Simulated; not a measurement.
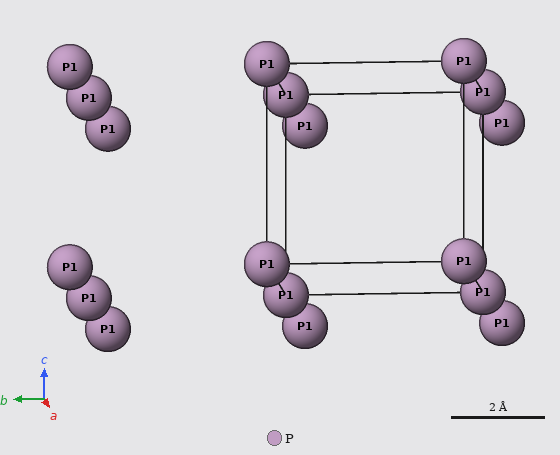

Reference structure: a symmetric starting cell of P. A ball-and-stick model of the cell of the calculation, repeated 2 × 2 × 1 with one cell outlined, seen from a free direction.

These are results of DFT PBEsol, scalar-relativistic, plane waves, PAW, not measurements. (plane-wave cutoff 420 eV; k-point mesh 10 × 10 × 10; occupations gaussian; smearing width 0.1 eV; no spin polarisation)

Now this is done to it. The cell is strained by +6.3 % along c and +3.3 % across it (volume +13.5 %), the atoms keeping their fractional coordinates. No relaxation follows. The starting cell wasn't computed here and needn't be at equilibrium, so the pressure needn't be due to the change alone.

Input
```yaml
crystal:
  lattice:
    - [4.4154489634, 0.0, 0.0]
    - [0.0, 4.4154489634, 0.0]
    - [0.0, 0.0, 4.65539008]
  atoms:
    - { symbol: P, position: [0.0, 0.0, 0.0] }
basis:
  ecutwfc: 420
kpoints:
  mp_grid: { grid: [10, 10, 10] }
hamiltonian:
  xc: pbesol
scf:
  occupations: { method: gaussian, width: 0.1 }
output:
  forces: true
  stress: true
  eigenvalues: true
```

Launched with:
```bash
dft run input.yaml --threads 1 --pin off --max-ram 1331MiB --backend cpu --events-out ev --progress --plain --runs-dir out
```

Question: Predict the response.

Answer: The space group stays P4/mmm (No. 123). The pressure is −2.9 GPa (not all of it need come from the change, since the unchanged cell can be under pressure at this level too). The principal stresses (compression positive) are −2.4 GPa along c and −3.2 GPa across it. All forces vanish by symmetry.

Drawn alike, the variant:

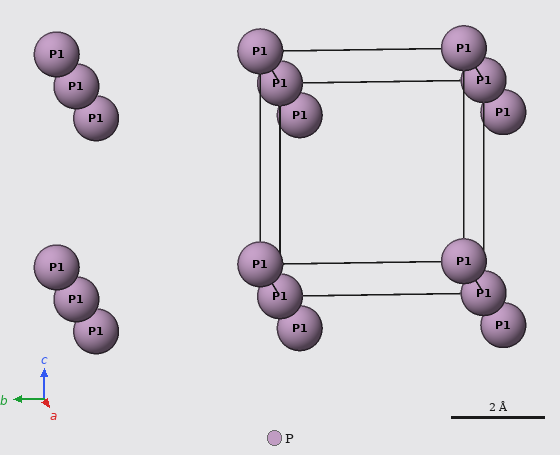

Timing: the PBEsol single point behind this took 9.4 s (wall time) on one thread (processor not recorded). The program was a development build.
